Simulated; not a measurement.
System: Cu.

The calculation's input:

```
crystal:
  lattice:
    - [2.5340966698, 0.0, 0.0]
    - [-1.2670483349, 2.1945920917, 0.0]
    - [0.0, 0.0, 4.112571]
  atoms:
    - { symbol: Cu, position: [0.3333333333, 0.6666666667, 0.25] }
    - { symbol: Cu, position: [0.6666666667, 0.3333333333, 0.75] }
basis:
  ecutwfc: 500
kpoints:
  mp_grid: { grid: [24, 24, 14] }
hamiltonian:
  xc: r2scan
scf:
  occupations: { method: gaussian, width: 0.15 }
output:
  forces: true
  stress: true
  eigenvalues: true
  write_density: true
  write_potential: true
  elf: true
  volumetric_format: npy
```

Run with:

```sh
dft run input.yaml --threads 1 --pin off --max-ram 2560MiB --backend cpu --events-out ev --progress --plain --runs-dir out
```

Below, planes, directions and counts refer to the conventional cell (a = 2.53 Å, b = 2.53 Å, c = 4.11 Å, α = 90.00°, β = 90.00°, γ = 120.00°).

Space group P6₃/mmc; a cell that goes back to a database of computed crystals (as listed there, or changed since), not necessarily the ambient phase; computed without spin polarisation.

Computed with DFT r2SCAN, scalar-relativistic, plane waves, PAW.

**Predict the valence pseudo-density and electron localisation function between the atoms.**

Cu–Cu (2.53 Å): ρ at the midpoint is about 0.3 e/Å³; the ELF is about 0.20 at the midpoint: no localised pair shows between them.

**Does the calculation make it a metal, or give it a gap?**

It is metallic or semimetallic at this level of theory: no gap opens.

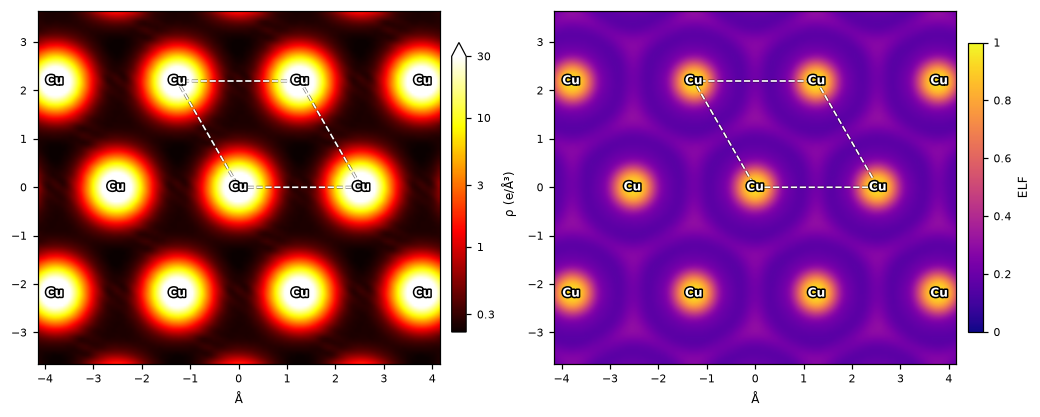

Computed valence pseudo-density and electron localisation function on the (001) plane of the conventional cell, in this order. 

In a PAW calculation such maps are meaningful between the atoms, not at the nuclei.

Time and hardware: a run of the r2SCAN single point behind this (2 atoms in its input) needed 31 s of wall time on one thread of Intel Xeon at 2.7 GHz, with a peak memory of 0.57 GiB. The host was shared with other jobs. The program was a development build.
